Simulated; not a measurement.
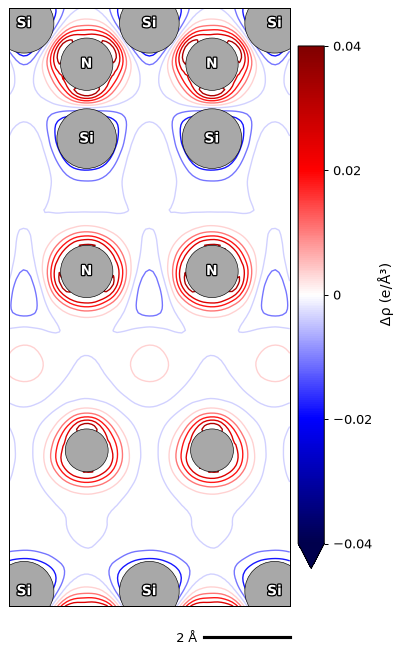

Si3N4. Difference of the valence pseudo-densities of two functionals at the same geometry, on the (110) plane of the calculation cell: r2SCAN less LDA.

Space group P6₃/m.

Both computed with an electronic-structure code (plane waves, PAW), on the same k-point mesh. Grey discs cover the atomic cores.

Q: Where does the change of functional move the electrons?

A: Against LDA, r2SCAN gives more density around N (+0.024 e/Å³ on average at 0.8 Å from the nucleus), less density in the space between the atoms (−0.003 e/Å³ on average) and a change of +0.016 e/Å³ at the midpoint of Si–N.

Of two timed runs behind this (inputs of 14 atoms), the shorter took 52 s of wall time and the longer 91 s, on 4 threads of Intel Xeon at 2.5 GHz (Skylake/Cascade Lake). The hosts were shared with other jobs. The program was a development build.
